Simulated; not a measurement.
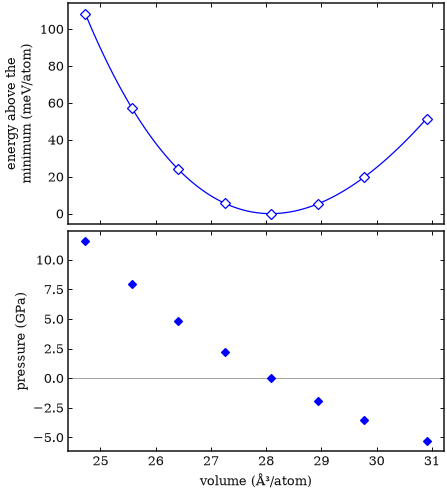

The plot gives the computed energy above the minimum and pressure against volume for YTe, space group Fm-3m (No. 225).

Cell as given: a = 4.299 Å, b = 4.299 Å, c = 4.299 Å, α = 60.00°, β = 60.00°, γ = 60.00°; 2 atoms.

Method: third-order Birch-Murnaghan fit to density functional energies at scaled volumes of the given relaxed cell, shape and atoms relaxed at each volume (as far as symmetry leaves them free); energies count from the fitted minimum; plane waves with PAW datasets, Γ-centred k mesh. Level: PBEsol, no spin polarisation.

| setting | value |
| --- | --- |
| wave cutoff | 420 eV |
| k mesh | 12×12×12 |
| occupations | Gaussian |
| smearing width | 0.1 eV |

Question: Give the fitted equation-of-state parameters.

Answer: A third-order Birch–Murnaghan fit gives V0 = 28.08 Å³/atom, B0 = 68.9 GPa and B′ = 4.3.

Question: What does the pressure do across the range?

Answer: It falls from 11.57 GPa at volume 24.723 Å³/atom to −5.34 GPa at 30.904 Å³/atom, and changes sign near 28.1 Å³/atom.

Question: Is there a gap?

Answer: No, the levels on the k mesh show a metal at every point.

Wall times with 2 atoms in the input, where recorded: PBEsol single point (7 runs), 3.7 to 4.8 s each; PBEsol cell relaxation, 9.5 s. They ran on one thread of Arm Neoverse V1. Each time covers all that its run computed. The hosts were shared, so the times are rough. The program was a development build.
